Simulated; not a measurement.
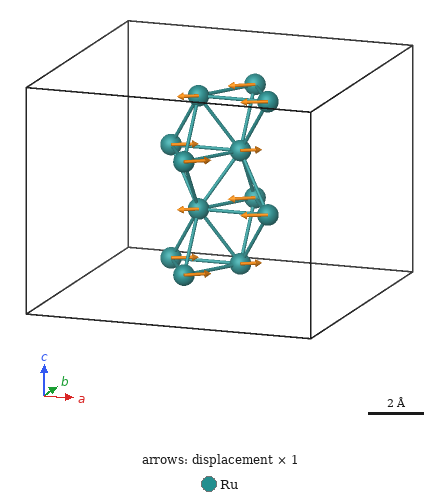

This is a relaxation of a wire of composition Ru. The starting structure is drawn; orange arrows show the displacements (the part carried along by the change of the cell is left out), at their true length.

The picture is a ball-and-stick view of the 2 repeat of the cell, with the vacuum cut short, seen slightly off an axis.

Case: wire along [0 0 1], 6 atoms a period.

Level of theory: DFT PBEsol, scalar-relativistic, plane waves, PAW.

The input:
```yaml
crystal:
  lattice:
    - [13.0, 0.0, 0.0]
    - [0.0, 13.2, 0.0]
    - [0.0, 0.0, 4.2519209237]
  atoms:
    - { symbol: Ru, position: [0.4482783844, 0.3529547907, 0.25] }
    - { symbol: Ru, position: [0.3448351533, 0.5294090419, 0.25] }
    - { symbol: Ru, position: [0.5517216156, 0.5294090419, 0.25] }
    - { symbol: Ru, position: [0.4482783844, 0.4705909581, 0.75] }
    - { symbol: Ru, position: [0.6551648467, 0.4705909581, 0.75] }
    - { symbol: Ru, position: [0.5517216156, 0.6470452093, 0.75] }
basis:
  ecutwfc: 420
kpoints:
  mp_grid: { grid: [1, 1, 13] }
hamiltonian:
  xc: pbesol
scf:
  occupations: { method: gaussian, width: 0.05 }
output:
  forces: true
  stress: true
  eigenvalues: true
  populations: true
  write_density: true
  write_potential: true
  elf: true
  volumetric_format: npy
relax:
  adjacent_minimum: "off"
  f_tol: 0.02
  max_steps: 45
  cell: { fix: [a, b, alpha, beta, gamma], stress_tol: 0.03 }
```

Run as
```bash
dft run input.yaml --threads 4 --pin off --max-ram 11264MiB --backend cpu --events-out ev --progress --plain --runs-dir out
```

Describe the change and its energy.

Answer. The largest moves relative to the structure's centre, 1.03 Å, are those of Ru1 and Ru6. Along the periodic axis the drawn cell goes c 8.504 → 8.259 Å (−2.9 %). Near-neighbour distances that change, for instance: Ru1–Ru5 3.764 → 2.321 Å, Ru3–Ru4 2.633 → 3.784 Å, Ru1–Ru3 2.690 → 2.466 Å, Ru1–Ru2 2.690 → 2.533 Å. New near contacts form: Ru1–Ru5 (3.76 → 2.32 Å), Ru2–Ru6 (3.76 → 2.32 Å). Near contacts open: Ru3–Ru4 (2.63 → 3.78 Å). Bond angles that change, for instance: Ru3–Ru5–Ru4 59.3° → 95.5°, Ru1–Ru4–Ru6 120.7° → 84.5°, Ru1–Ru4–Ru2 145.7° → 132.9°. Over 24 accepted moves (28 points after the start) the energy falls by 3.647 eV per cell of the calculation. Largest force component: 3.5 eV/Å at the start, 0.001 eV/Å at the end. The line search rejected the trial steps at points 8, 19, 22 of the run, counted from 0. At 1 point the geometry stayed and the basis and grid were re-selected for the new cell (energy shift of 1.0 meV per cell of the calculation at most each time). Cost: 100 s on 4 threads of Intel(R) Xeon(R) 6975P-C (Granite Rapids), on a shared host, peak memory 1.4 GiB.

Limits of the set-up: the k-point mesh may be coarse for a cell with partly filled bands.
